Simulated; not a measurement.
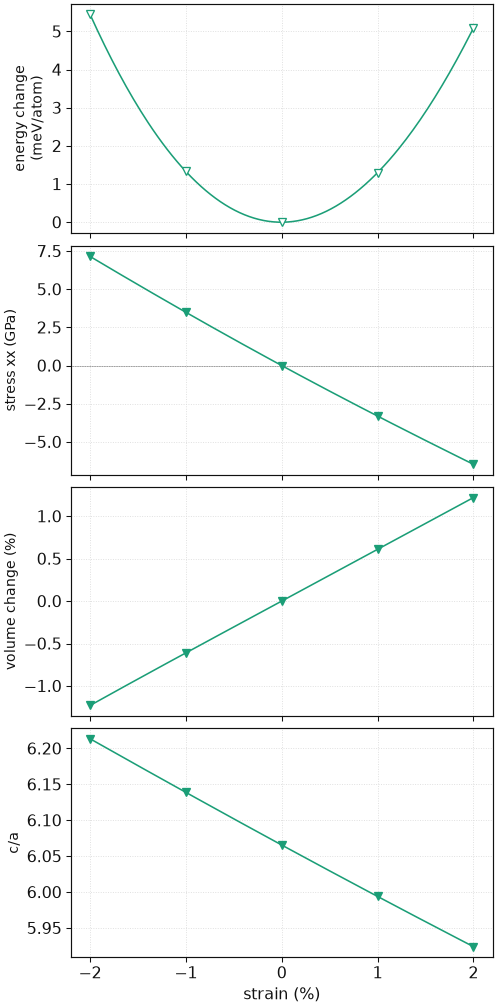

The figure shows the energy change, stress xx, volume change and c/a against strain for Ti₃AlC₂, space group P6_3/mmc (No. 194).

Cell as given: a = 3.050 Å, b = 3.050 Å, c = 18.503 Å, α = 90.00°, β = 90.00°, γ = 120.00°; 12 atoms.

Calculation: energy, stress and cell of a relaxed crystal along a series of strains, atoms and what the cell freedom names relaxed within the symmetry; stress is positive in compression; plane waves with PAW datasets, Γ-centred k mesh; energies extrapolated to zero smearing. Level: PBEsol, no spin polarisation.

| setting | value |
| --- | --- |
| wave cutoff | 420 eV |
| k mesh | 12×12×2 |
| occupations | Gaussian |
| smearing width | 0.1 eV |
| strain kind | uniaxial along a |
| cell freedom | lengths b and c free, angles held |

Question: Is the starting structure at a minimum along this coordinate?

Answer: Yes: the energy rises on both sides of the starting structure, which is therefore a minimum along this path.

Question: Read off the course of the stress xx.

Answer: It falls from 7.15 GPa at strain −2 % to −6.47 GPa at 2 %, and changes sign near 0 %.

Wall-clock times with 12 atoms in the input: PBEsol single point, 7.3 s; PBEsol cell relaxation (4 runs), 2.4 to 2.6 min each. They ran on 2 threads of Arm Neoverse V2. The times give a sense of scale, and aren't a controlled comparison. The hosts were shared, so the times are rough. The program was a development build.
